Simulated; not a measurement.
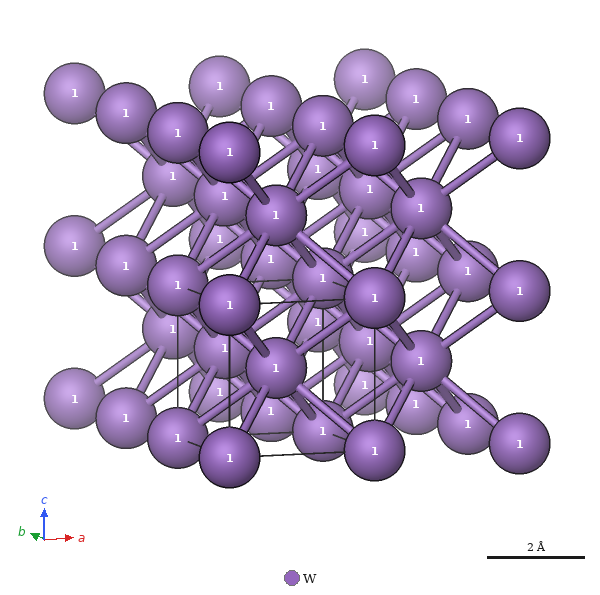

The starting point is a crystal of W (set up in Im-3m). The picture is a ball-and-stick view of the conventional cell (2 times the calculation's cell), repeated 2 × 3 × 2 with one cell outlined, seen slightly off an axis. Lengths and directions refer to the drawn axes.

Method: DFT PBE, scalar-relativistic, plane waves, PAW. (plane-wave cutoff 420 eV; k-point mesh 18 × 18 × 18; occupations gaussian; smearing width 0.1 eV; no spin polarisation)

The variant: Every tungsten atom is replaced by tantalum, which gives Ta. Cell and atoms are relaxed again (to zero pressure within 0.1 GPa, forces under 0.01 eV/Å).

Input
```yaml
crystal:
  lattice:
    - [-1.6460304987, 1.6460304987, 1.6460304987]
    - [1.6460304987, -1.6460304987, 1.6460304987]
    - [1.6460304987, 1.6460304987, -1.6460304987]
  atoms:
    - { symbol: Ta, position: [0.0, 0.0, 0.0] }
basis:
  ecutwfc: 420
kpoints:
  mp_grid: { grid: [18, 18, 18] }
hamiltonian:
  xc: pbe
scf:
  occupations: { method: gaussian, width: 0.1 }
output:
  forces: true
  stress: true
  eigenvalues: true
relax:
  adjacent_minimum: "off"
  f_tol: 0.01
  max_steps: 60
  cell: { stress_tol: 0.1 }
```

Launched with:
```bash
dft run input.yaml --threads 1 --pin off --max-ram 2560MiB --backend cpu --events-out ev --progress --plain --runs-dir out
```

**What is the effect?**

The volume per atom goes from 16.13 to 18.28 Å³. Cell: a = b = c 3.184 → 3.319 Å (+4.2 %). Volume +13.3 %. The space group stays Im-3m (No. 229).

The changed structure in the same view:

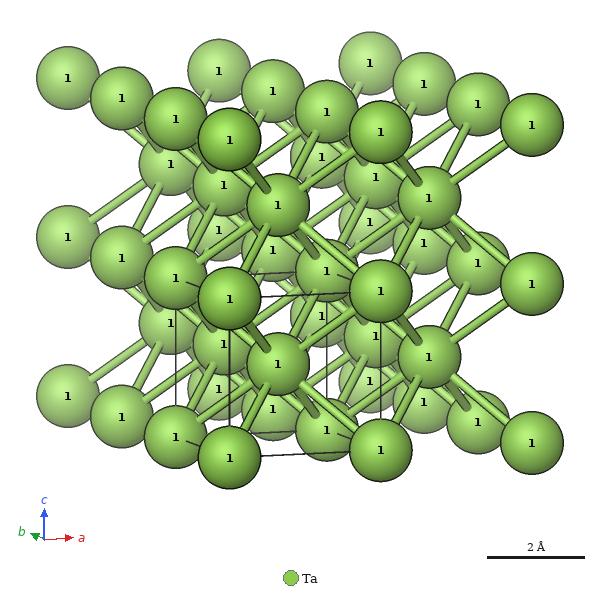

Run times: of two of the runs behind this (PBE cell relaxation), the shorter needed 5.4 s of wall time and the longer 7 s, on one thread of Intel Xeon 6975P-C (Granite Rapids) or Intel Xeon Platinum 8559C (Emerald Rapids). The hosts were shared with other jobs. The program was a development build.
